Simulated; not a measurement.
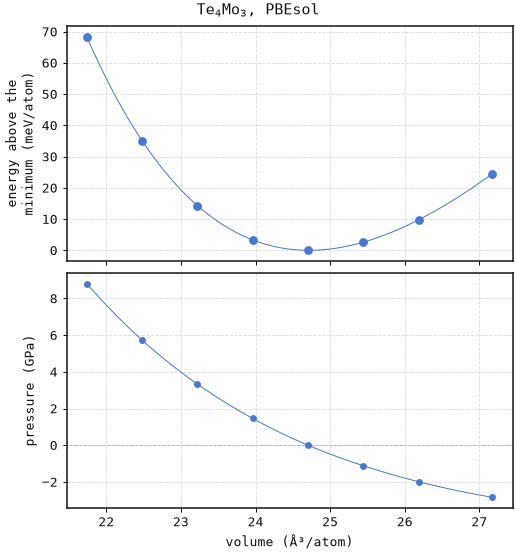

**Figure.** Energy above the minimum and pressure against volume for Te₄Mo₃, space group R-3 (No. 148).

A third-order Birch–Murnaghan fit gives V0 = 24.72 Å³/atom, B0 = 42.4 GPa. The energy above the minimum is 68.4 meV/atom at volume 21.739 Å³/atom and 24.5 meV/atom at 27.173 Å³/atom; the lowest computed point is at volume 24.703 Å³/atom (0.0 meV/atom), in a single well. The pressure falls from 8.81 GPa at volume 21.739 Å³/atom to −2.84 GPa at 27.173 Å³/atom, and changes sign near 24.70 Å³/atom. The solid is metallic at every point.

Method: third-order Birch-Murnaghan fit to density functional energies at scaled volumes of the given relaxed cell, shape and atoms relaxed at each volume (as far as symmetry leaves them free); energies count from the fitted minimum; plane waves with PAW datasets, Γ-centred k mesh. Level: PBEsol, no spin polarisation.

wave cutoff 420 eV; k mesh 6×6×6; occupations Gaussian; smearing width 0.1 eV.

Cell as given: a = 7.024 Å, b = 7.024 Å, c = 7.024 Å, α = 92.01°, β = 92.01°, γ = 92.01°; 14 atoms.

Wall-clock times with 14 atoms in the input, where recorded: PBEsol cell relaxation, 54 s; PBEsol fixed-volume relaxation (7 runs), 73 to 86 s each. They ran on 4 threads of Intel Xeon 6975P-C (Granite Rapids). This isn't a like-for-like benchmark. The hosts were shared, and the program was a development build.
